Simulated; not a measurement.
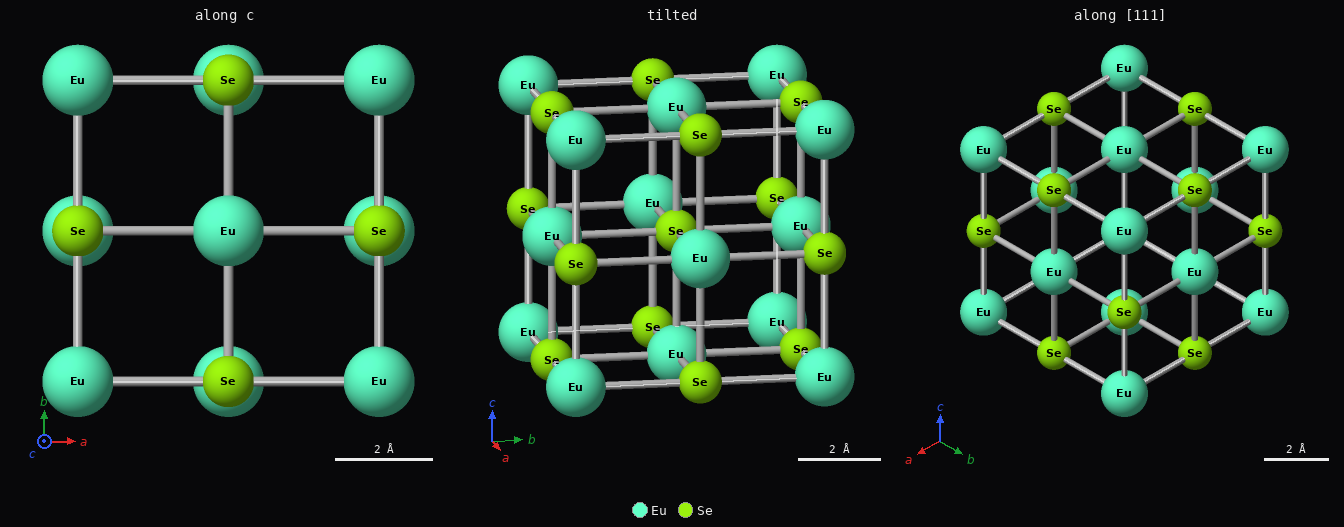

The crystal in a ball-and-stick representation, seen along the c axis, slightly off an axis and along [111]. Lines trace the edges of the conventional unit cell.

Bonding distances used: Eu–Se up to 3.92 Å (cut-off distances).

> What is the chemical formula?

EuSe. The cell holds 4 Eu, 4 Se, counting shared atoms by their share.

> Lattice type?

Face-centred cubic.

> Space group?

Fm-3m (No. 225), with Eu on 4a and Se on 4b.

> What structure family is shown?

Rock salt (NaCl type).

> Which atoms are bonded to Se?

Each Se has six Eu in an octahedral arrangement at about 3.1 Å.

> Does the bonding give isolated units, chains, sheets or a framework?

The bonds build a three-dimensional framework.

The cell started as a structure as deposited in the Crystallography Open Database. The cell was then strained or its atoms displaced on purpose. A calculation with the program used it as input.

Run time: the run behind this (2 atoms in its input) took 20 s on one thread (processor not recorded). The program was a development build.
